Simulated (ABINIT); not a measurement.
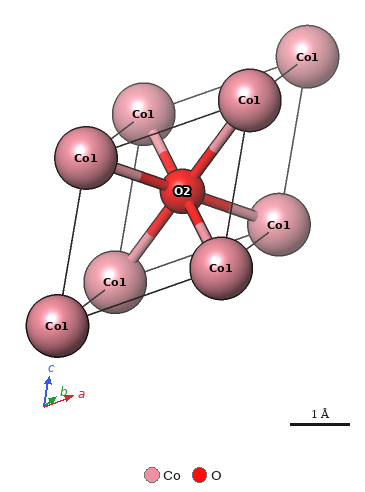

*The structure as given in the input (ball-and-stick view of the cell of the calculation, seen slightly off an axis; atoms are numbered from 1 in the order of the input). An atom can appear more than once, as a periodic image.*

# Run report: CoO, single-point calculation

System: CoO (R-3m, 2 atoms in the cell).
Method: Kohn-Sham DFT of a periodic cell, LDA, JTH PAW LDA v2.0, spin-polarised (ABINIT 10.8.3).

The structure derives from a Materials Project entry.

### Input file
```
# Pseudopotentials
pp_dirpath "./"
pseudos "Co.LDA_PW-JTH.xml, O.LDA_PW-JTH.xml"

# Structure
acell 3*1.0
rprim
     2.8449251281     1.6425182886     4.6107936168
    -2.8449251281     1.6425182886     4.6107936168
     0.0000000000    -3.2850365771     4.6107936168
ntypat 2
znucl 27 8
natom 2
typat 1 2
xcart
     0.0000000000     0.0000000000     0.0000000000
     0.0000000000     0.0000000000     3.6598903593 Angstrom

# Plane-wave basis
ecut 26.0
pawecutdg 48.0

# k points
kptopt 1
ngkpt 5 5 5
nshiftk 1
shiftk 0.0 0.0 0.0

# Exchange and correlation
ixc 7

# Bands and occupations
nband 16
occopt 7
tsmear 0.1 eV

# Spin
nsppol 2
spinat
     0.0000000000     0.0000000000     2.0000000000
     0.0000000000     0.0000000000     0.0000000000

# SCF cycle
nstep 100
tolvrs 1.0e-9

# Output
iomode 3
prtwf 0
prtden 0
prteig 0
prtebands 0
enunit 1
```

Machine: 1 thread of Arm Neoverse V2, 24 GiB of memory available, shared host.

Launched with:
```bash
abinit run.abi > log 2>&1
```

### Output
```
.Version 10.8.3 of ABINIT
 Symmetries : space group R-3 m (#166); Bravais hR (rhombohedral)
================================================================================
 Values of the parameters that define the memory need of the present run
     intxc =       0    ionmov =       0      iscf =      17    lmnmax =      18
     lnmax =       6     mgfft =      27  mpssoang =       3    mqgrid =    3001
     natom =       2  nloc_mem =       2    nspden =       2   nspinor =       1
    nsppol =       2      nsym =      12    n1xccc =       1    ntypat =       2
    occopt =       7   xclevel =       1
       mpw =         831          nfft =       19683          nkpt =          19
 PAW method is used; the additional fine FFT grid is defined by:
   mgfftf=        36    nfftf =     46656
================================================================================
================================================================================

--------------------------------------------------------------------------------
------------- Echo of variables that govern the present computation ------------
--------------------------------------------------------------------------------
 -outvars: echo values of preprocessed input variables --------
            acell      1.0000000000E+00  1.0000000000E+00  1.0000000000E+00 Bohr
              amu      5.89332000E+01  1.59994000E+01
             ecut      2.60000000E+01 Hartree
           enunit           1
              ixc           7
         kptrlatt        5    0    0      0    5    0      0    0    5
          kptrlen      2.83067497E+01
            natom           2
            nband          16
            ngfft          27      27      27
          ngfftdg          36      36      36
             nkpt          19
           nspden           2
           nsppol           2
            nstep         100
             nsym          12
           ntypat           2
           occopt           7
        pawecutdg      4.80000000E+01 Hartree
           prtden           0
        prtebands           0
           prteig           0
            prtwf           0
            rprim      2.8449251281E+00  1.6425182886E+00  4.6107936168E+00
                      -2.8449251281E+00  1.6425182886E+00  4.6107936168E+00
                       0.0000000000E+00 -3.2850365771E+00  4.6107936168E+00
          spgroup         166
           spinat      0.0000000000E+00  0.0000000000E+00  2.0000000000E+00
                       0.0000000000E+00  0.0000000000E+00  0.0000000000E+00
           tolvrs      1.00000000E-09
           tsmear      3.67493222E-03 Hartree
            typat      1  2
           useylm           1
           xangst      0.0000000000E+00  0.0000000000E+00  0.0000000000E+00
                       0.0000000000E+00  2.6458862716E-11  3.6598903568E+00
            xcart      0.0000000000E+00  0.0000000000E+00  0.0000000000E+00
                       0.0000000000E+00  5.0000004137E-11  6.9161904252E+00
             xred      0.0000000000E+00  0.0000000000E+00  0.0000000000E+00
                       5.0000000000E-01  5.0000000000E-01  5.0000000000E-01
            znucl       27.00000    8.00000

================================================================================

 chkinp: Checking input parameters for consistency.

================================================================================
== DATASET  1 ==================================================================

--- !DatasetInfo
iteration_state: {dtset: 1, }
dimensions: {natom: 2, nkpt: 19, mband: 16, nsppol: 2, nspinor: 1, nspden: 2, mpw: 831, }
cutoff_energies: {ecut:  26.0, pawecutdg:  48.0, }
electrons: {nelect:   2.30000000E+01, charge:   0.00000000E+00, occopt:   7.00000000E+00, tsmear:   3.67493222E-03, }
meta: {optdriver: 0, ionmov: 0, optcell: 0, iscf: 17, paral_kgb: 0, }
...

 Exchange-correlation functional for the present dataset will be:
  LDA: Perdew-Wang 92 LSD fit to Ceperley-Alder data - ixc=7
  J.P.Perdew and Y.Wang, PRB 45, 13244 (1992)

 Real(R)+Recip(G) space primitive vectors, cartesian coordinates (Bohr,Bohr^-1):
 R(1)=  2.8449251  1.6425183  4.6107936  G(1)=  0.1757515  0.1014702  0.0722941
 R(2)= -2.8449251  1.6425183  4.6107936  G(2)= -0.1757515  0.1014702  0.0722941
 R(3)=  0.0000000 -3.2850366  4.6107936  G(3)=  0.0000000 -0.2029404  0.0722941
 Unit cell volume ucvol=  1.2927305E+02 bohr^3
 Angles (23,13,12)=  6.03333398E+01  6.03333398E+01  6.03333398E+01 degrees

 Coarse grid specifications (used for wave-functions):

 getcut: wavevector=  0.0000  0.0000  0.0000  ngfft=  27  27  27
         ecut(hartree)=     26.000   => boxcut(ratio)=   2.00301

 Fine grid specifications (used for densities):

 getcut: wavevector=  0.0000  0.0000  0.0000  ngfft=  36  36  36
         ecut(hartree)=     48.000   => boxcut(ratio)=   2.03896

--- Pseudopotential description ------------------------------------------------
- pspini: atom type   1  psp file is ./Co.LDA_PW-JTH.xml
 Pseudopotential format is: paw10
 basis_size (lnmax)=  6 (lmn_size= 18), orbitals=   0   0   1   1   2   2
 Spheres core radius: rc_sph= 2.10903434
 Shapefunction is SIN type: shapef(r)=[sin(pi*r/rshp)/(pi*r/rshp)]**2
 Radius for shape functions =  1.60384542
 Compensation charge density is not taken into account in XC energy/potential

- pspini: atom type   2  psp file is ./O.LDA_PW-JTH.xml
 Pseudopotential format is: paw10
 basis_size (lnmax)=  4 (lmn_size=  8), orbitals=   0   0   1   1
 Spheres core radius: rc_sph= 1.41465230
 Shapefunction is SIN type: shapef(r)=[sin(pi*r/rshp)/(pi*r/rshp)]**2
 Radius for shape functions =  1.20231231
 Compensation charge density is not taken into account in XC energy/potential

   4.40312811E+02                                ecore*ucvol(ha*bohr**3)
--------------------------------------------------------------------------------

================================================================================

--- !BeginCycle
iteration_state: {dtset: 1, }
solver: {iscf: 17, nstep: 100, nline: 4, wfoptalg: 10, }
tolerances: {tolvrs: 1.00E-09, }
...

     iter   Etot(hartree)      deltaE(h)  residm     nres2   difmagsph maxmagsph
 ETOT  1  -159.41529052587    -1.594E+02 1.658E+01 8.417E+01 6.144E-01 6.144E-01
 ETOT  2  -162.70405607061    -3.289E+00 2.628E-01 1.272E+02 2.048E-01 4.096E-01
 ETOT  3  -162.66521276350     3.884E-02 2.786E-01 3.043E+01 1.116E+00 1.526E+00
 ETOT  4  -162.62941555760     3.580E-02 5.994E-02 4.557E+00 4.386E-02 1.500E+00
 ETOT  5  -162.63400189282    -4.586E-03 3.938E-02 3.334E+00 3.689E-01 1.868E+00
 ETOT  6  -162.63688036123    -2.878E-03 4.080E-04 3.243E+00 7.901E-02 1.947E+00
 ETOT  7  -162.63812387703    -1.244E-03 8.113E-04 1.415E+00 1.018E-02 1.958E+00
 ETOT  8  -162.63753744944     5.864E-04 5.984E-04 6.188E-01 5.967E-03 1.956E+00
 ETOT  9  -162.63741606511     1.214E-04 5.664E-04 8.162E-02 5.128E-02 2.007E+00
 ETOT 10  -162.63744124989    -2.518E-05 3.904E-04 4.973E-02 4.042E-02 2.048E+00
 ETOT 11  -162.63749653982    -5.529E-05 5.072E-04 1.792E-02 4.802E-02 2.096E+00
 ETOT 12  -162.63751113588    -1.460E-05 4.464E-04 2.121E-02 1.883E-02 2.115E+00
 ETOT 13  -162.63752525513    -1.412E-05 3.267E-04 2.115E-02 1.964E-02 2.134E+00
 ETOT 14  -162.63750282336     2.243E-05 3.381E-04 2.381E-02 2.928E-02 2.105E+00
 ETOT 15  -162.63763201854    -1.292E-04 1.318E-03 3.625E-02 3.633E-01 2.468E+00
 ETOT 16  -162.63760890300     2.312E-05 3.871E-04 1.105E-02 2.105E-01 2.258E+00
 ETOT 17  -162.63766320861    -5.431E-05 2.528E-04 8.041E-03 1.797E-01 2.438E+00
 ETOT 18  -162.63768161799    -1.841E-05 2.391E-04 1.017E-03 7.256E-03 2.430E+00
 ETOT 19  -162.63767706670     4.551E-06 1.785E-04 2.458E-03 3.942E-02 2.470E+00
 ETOT 20  -162.63767859980    -1.533E-06 8.547E-05 1.285E-03 6.452E-02 2.405E+00
 ETOT 21  -162.63768057623    -1.976E-06 9.532E-05 4.026E-04 1.432E-02 2.420E+00
 ETOT 22  -162.63768160257    -1.026E-06 8.592E-05 2.968E-05 2.032E-02 2.440E+00
 ETOT 23  -162.63768184194    -2.394E-07 1.294E-04 8.187E-06 2.888E-03 2.437E+00
 ETOT 24  -162.63768184956    -7.620E-09 5.868E-05 4.941E-06 2.176E-05 2.437E+00
 ETOT 25  -162.63768184996    -4.019E-10 1.064E-04 5.014E-06 1.629E-04 2.437E+00
 ETOT 26  -162.63768185210    -2.138E-09 5.093E-05 6.432E-06 8.144E-05 2.437E+00
 ETOT 27  -162.63768185201     8.586E-11 7.774E-05 5.417E-06 1.948E-04 2.437E+00
 ETOT 28  -162.63768185157     4.427E-10 4.643E-05 4.336E-06 2.835E-05 2.437E+00
 ETOT 29  -162.63768185097     5.967E-10 6.092E-05 3.200E-06 1.887E-05 2.437E+00
 ETOT 30  -162.63768185030     6.722E-10 4.015E-05 1.929E-06 6.385E-05 2.437E+00
 ETOT 31  -162.63768184920     1.102E-09 5.076E-05 6.080E-09 1.366E-04 2.437E+00
 ETOT 32  -162.63768184924    -3.990E-11 3.247E-05 1.123E-08 1.540E-05 2.437E+00
 ETOT 33  -162.63768184924     4.320E-12 4.078E-05 1.513E-08 3.071E-06 2.437E+00
 ETOT 34  -162.63768184925    -1.862E-11 2.597E-05 1.487E-08 3.175E-05 2.437E+00
 ETOT 35  -162.63768184925     5.116E-12 3.250E-05 1.777E-08 8.743E-05 2.437E+00
 ETOT 36  -162.63768184925     8.242E-13 2.060E-05 1.408E-08 4.953E-06 2.437E+00
 ETOT 37  -162.63768184925     1.705E-12 2.572E-05 1.150E-08 4.986E-06 2.437E+00
 ETOT 38  -162.63768184925     9.663E-13 1.623E-05 9.696E-09 3.119E-06 2.437E+00
 ETOT 39  -162.63768184925    -1.194E-12 2.024E-05 1.664E-10 3.789E-05 2.437E+00

 At SCF step   39       nres2   =  1.66E-10 < tolvrs=  1.00E-09 =>converged.

 Cartesian components of stress tensor (hartree/bohr^3)
  sigma(1 1)=  6.36405038E-04  sigma(3 2)= -1.95081287E-13
  sigma(2 2)=  6.36405037E-04  sigma(3 1)=  0.00000000E+00
  sigma(3 3)=  6.50050091E-04  sigma(2 1)=  0.00000000E+00

--- !ResultsGS
iteration_state: {dtset: 1, }
comment   : Summary of ground state results
lattice_vectors:
- [  2.8449251,   1.6425183,   4.6107936, ]
- [ -2.8449251,   1.6425183,   4.6107936, ]
- [  0.0000000,  -3.2850366,   4.6107936, ]
lattice_lengths: [   5.66135,    5.66135,    5.66135, ]
lattice_angles: [ 60.333,  60.333,  60.333, ] # degrees, (23, 13, 12)
lattice_volume:   1.2927305E+02
convergence: {deltae: -1.194E-12, res2:  1.664E-10, residm:  2.024E-05, diffor: null, }
etotal    :  -1.62637682E+02
entropy   :   0.00000000E+00
fermie    :   3.78860475E-01
cartesian_stress_tensor: # hartree/bohr^3
- [  6.36405038E-04,   0.00000000E+00,   0.00000000E+00, ]
- [  0.00000000E+00,   6.36405037E-04,  -1.95081287E-13, ]
- [  0.00000000E+00,  -1.95081287E-13,   6.50050091E-04, ]
pressure_GPa:  -1.8857E+01
xred      :
- [  0.0000E+00,   0.0000E+00,   0.0000E+00, Co]
- [  5.0000E-01,   5.0000E-01,   5.0000E-01,  O]
cartesian_forces: # hartree/bohr
- [ -0.00000000E+00,  -0.00000000E+00,  -0.00000000E+00, ]
- [ -0.00000000E+00,  -0.00000000E+00,  -0.00000000E+00, ]
force_length_stats: {min:   0.00000000E+00, max:   0.00000000E+00, mean:   0.00000000E+00, }
...

 Integrated electronic and magnetization densities in atomic spheres:
 ------------------------------------------------------------------------------------------------------------
 Radius=ratsph(iatom), smearing ratsm=  0.0000. Diff(up-dn)=approximate z local magnetic moment.
    Atom    Radius    up_density   dn_density  Total(up+dn)  Diff(up-dn)
    1 Co   2.10903     8.870702     6.433626     15.304328     2.437077
    2  O   1.41465     2.372073     2.094561      4.466634     0.277513
 ------------------------------------------------------------------------------------------------------------
  Sum:                11.242776     8.528186     19.770962     2.714589
 Total magnetization (from the atomic spheres):                2.714589
 Total magnetization (exact up - dn):                          2.787600

================================================================================

 ----iterations are completed or convergence reached----

 Mean square residual over all n,k,spin=   45.487E-09; max=  20.244E-06
 reduced coordinates (array xred) for    2 atoms
       0.000000000000      0.000000000000      0.000000000000
       0.500000000000      0.500000000000      0.500000000000
 rms dE/dt=  0.0000E+00; max dE/dt=  0.0000E+00; dE/dt below (all hartree)
    1       0.000000000000      0.000000000000      0.000000000000
    2       0.000000000000      0.000000000000      0.000000000000

 cartesian coordinates (angstrom) at end:
    1      0.00000000000000     0.00000000000000     0.00000000000000
    2      0.00000000000000     0.00000000002646     3.65989035679846

 cartesian forces (hartree/bohr) at end:
    1     -0.00000000000000    -0.00000000000000    -0.00000000000000
    2     -0.00000000000000    -0.00000000000000    -0.00000000000000
 frms,max,avg= 0.0000000E+00 0.0000000E+00   0.000E+00  0.000E+00  0.000E+00 h/b

 cartesian forces (eV/Angstrom) at end:
    1     -0.00000000000000    -0.00000000000000    -0.00000000000000
    2     -0.00000000000000    -0.00000000000000    -0.00000000000000
 frms,max,avg= 0.0000000E+00 0.0000000E+00   0.000E+00  0.000E+00  0.000E+00 e/A
 length scales=  1.000000000000  1.000000000000  1.000000000000 bohr
              =  0.529177210544  0.529177210544  0.529177210544 angstroms
 Fermi (or HOMO) energy (eV) =  10.30932   Average Vxc (eV)= -12.46617
 Eigenvalues (   eV  ) for nkpt=  19  k points, SPIN UP:
 kpt#   1, nband= 16, wtk=  0.00800, kpt=  0.0000  0.0000  0.0000 (reduced coord)
 -85.64294  -49.30369  -49.30369  -49.29763   -9.92625    6.90026    6.90026    6.94951
   7.22195    7.22195    7.26109    7.26434    7.26434   11.17346   26.83248   28.09318
 prteigrs : prtvol=0 or 1, do not print more k-points.

 Eigenvalues (   eV  ) for nkpt=  19  k points, SPIN DOWN:
 kpt#   1, nband= 16, wtk=  0.00800, kpt=  0.0000  0.0000  0.0000 (reduced coord)
 -82.86549  -46.60928  -46.60928  -46.60769   -9.42241    7.45980    7.45980    7.51565
   9.19539    9.19539    9.22834    9.88965    9.88965   11.71400   26.90943   28.76245
 prteigrs : prtvol=0 or 1, do not print more k-points.

--- !EnergyTerms
iteration_state     : {dtset: 1, }
comment             : Components of total free energy in Hartree
kinetic             :  1.91983998312562E+01
hartree             :  4.20919971720717E+01
xc                  : -5.93148944388331E+00
Ewald energy        : -1.06671679641478E+02
psp_core            :  3.40606814732446E+00
local_psp           : -1.41162826550711E+02
PAW spherical_terms :  2.64326966926075E+01
internal            : -1.62636833792813E+02
'-kT*entropy'       : -8.49592767225656E-04
total_energy        : -1.62637683385580E+02
total_energy_eV     : -4.42559682075659E+03
...

--- !EnergyTermsDC
iteration_state     : {dtset: 1, }
comment             : '"Double-counting" decomposition of free energy'
band_energy         : -1.41265531000807E+01
Ewald energy        : -1.06671679641478E+02
psp_core            :  3.40606814732446E+00
xc_dc               : -4.02572707106956E+01
PAW spherical_terms : -4.98739695154979E+00
internal            : -1.62636832256480E+02
'-kT*entropy'       : -8.49592767225656E-04
total_energy_dc     : -1.62637681849247E+02
total_energy_dc_eV  : -4.42559677895084E+03
...

--- !EnergyTermsWithPAWCore
iteration_state     : {dtset: 1, }
comment             : 'Components of total free energy, including PAW core contributions'
Total energy        : -1.46589042244555E+03
Total energy DC     : -1.46589042090922E+03
Total energy (eV)   : -3.98889104794502E+04
Total energy DC (eV): -3.98889104376445E+04
...

 Cartesian components of stress tensor (hartree/bohr^3)
  sigma(1 1)=  6.36405038E-04  sigma(3 2)= -1.95081287E-13
  sigma(2 2)=  6.36405037E-04  sigma(3 1)=  0.00000000E+00
  sigma(3 3)=  6.50050091E-04  sigma(2 1)=  0.00000000E+00

-Cartesian components of stress tensor (GPa)         [Pressure= -1.8857E+01 GPa]
- sigma(1 1)=  1.87236827E+01  sigma(3 2)= -5.73948963E-09
- sigma(2 2)=  1.87236826E+01  sigma(3 1)=  0.00000000E+00
- sigma(3 3)=  1.91251340E+01  sigma(2 1)=  0.00000000E+00

== END DATASET(S) ==============================================================
================================================================================

 -outvars: echo values of variables after computation  --------
            acell      1.0000000000E+00  1.0000000000E+00  1.0000000000E+00 Bohr
           etotal     -1.6263768185E+02
            fcart     -0.0000000000E+00 -0.0000000000E+00 -0.0000000000E+00
                      -0.0000000000E+00 -0.0000000000E+00 -0.0000000000E+00
            rprim      2.8449251281E+00  1.6425182886E+00  4.6107936168E+00
                      -2.8449251281E+00  1.6425182886E+00  4.6107936168E+00
                       0.0000000000E+00 -3.2850365771E+00  4.6107936168E+00
           strten      6.3640503832E-04  6.3640503721E-04  6.5005009121E-04
                      -1.9508128742E-13  0.0000000000E+00  0.0000000000E+00
           xangst      0.0000000000E+00  0.0000000000E+00  0.0000000000E+00
                       0.0000000000E+00  2.6458862716E-11  3.6598903568E+00
             xred      0.0000000000E+00  0.0000000000E+00  0.0000000000E+00
                       5.0000000000E-01  5.0000000000E-01  5.0000000000E-01
 Calculation completed.
```

### Summary

```csv
quantity,value
outcome,converged
space group (tolerance 0.01 Å),R-3m (166)
electrons treated,23
free energy,−4425.5968 eV
Fermi energy,10.309 eV
gap on the k-point mesh,none (metallic)
net moment of the cell,2.79 μB
pressure,−18.86 GPa
largest force (length of the vector),under 0.001 eV/Å
wall time,37 s
peak memory,0.09 GiB
```

### Notes

The k-point mesh may be coarse for a cell of this size, so the results may not be converged.
